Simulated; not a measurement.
## Electronic structure of TaAl3 in real space

Input

```
crystal:
  lattice:
    - [-1.8896465, 1.9323475, 4.2701]
    - [1.9323475, -1.8896465, 4.2701]
    - [1.9088525, 1.9088525, -4.250894]
  atoms:
    - { symbol: Ta, position: [0.5, 0.5, 0.0] }
    - { symbol: Al, position: [0.0, 0.0, 0.0] }
    - { symbol: Al, position: [0.75, 0.25, 0.5] }
    - { symbol: Al, position: [0.25, 0.75, 0.5] }
kpoints:
  mp_grid: { grid: [15, 15, 15] }
scf:
  occupations: { method: fermi_dirac, width: 0.05 }
hamiltonian:
  xc: lda
  pseudopotentials: { kind: paw }
output:
  forces: true
  stress: true
  eigenvalues: true
  efg: { contact_densities: true }
  write_density: true
  write_potential: true
  elf: true
  volumetric_format: npy
```

Launched as:

```sh
dft run input.yaml --threads 1 --pin off --max-ram 4096MiB --backend cpu --events-out ev --progress --plain --runs-dir out
```

Below, planes, directions and counts refer to the conventional cell (a = 5.46 Å, b = 5.41 Å, c = 5.04 Å, α = 90.00°, β = 122.01°, γ = 90.00°).

Space group C2/m; changed on purpose from its base cell (equal xy, yz and zx shear strains of +1 %, PAW files); computed pressure about −5 GPa in this cell.

Method: DFT, LDA, PAW with the program's default frozen-core files, scalar-relativistic.

In a PAW calculation such maps are meaningful between the atoms, not at the nuclei.

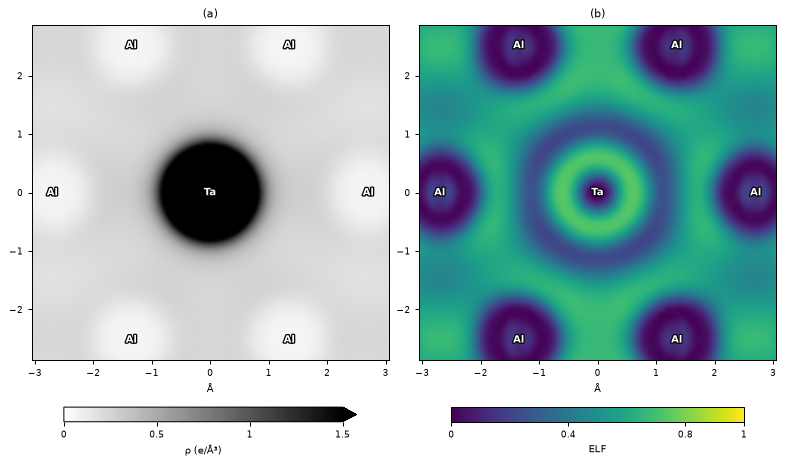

Figure 1. (a) valence pseudo-density; (b) electron localisation function on the (100) plane of the conventional cell.

Question: Interpret the plot.

Answer: The section cuts through Ta and Al sites.
Ta–Al (2.70 Å): the density is about 0.31 e/Å³ at the midpoint; the ELF is about 0.40 at the midpoint.
Al–Al (2.70 Å): the density is about 0.24 e/Å³ at the midpoint; the ELF peaks at about 0.65 between the atoms.
Al–Al (2.86 Å): ρ at the midpoint is about 0.2 e/Å³; the ELF is about 0.55 at the midpoint.
Ta–Al (2.86 Å): the density is about 0.27 e/Å³ at the midpoint; the ELF is about 0.40 at the midpoint.
Between the atoms the lowest density in this plane is 0.18 e/Å³.
The features right at Ta lie inside the PAW spheres, where the map follows smoothed inner orbitals and isn't to be read closely.

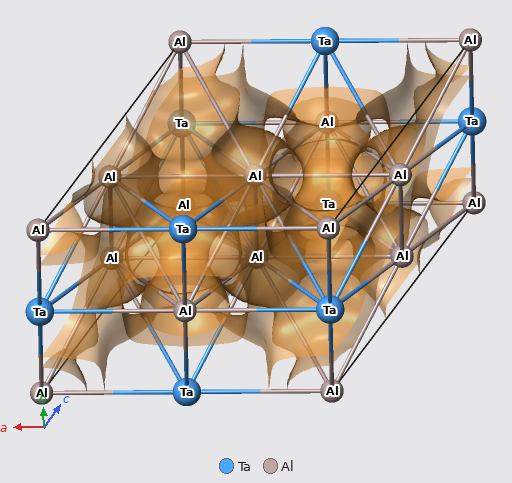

Figure 2. Isosurface of the ELF at 0.55 (orange), seen at an oblique angle. Only the valence region is drawn (cores and ρ < 0.01 e/Å³ removed). Sticks mark near contacts.

Question: Describe the localisation domains.

Answer: At this value the surface marks out one network that runs through the whole crystal, counted in one cell of 8 atoms. Any copies at cell faces, edges or corners count once.

Question: Does the calculation give a band gap?

Answer: It has no gap at the Fermi level at this level of theory.

Cost: the run behind this (4 atoms in its input) took 69 s on one thread of Arm Neoverse V1, with a peak memory of 0.92 GiB. The host was shared, so the time is rough. The program was a development build.
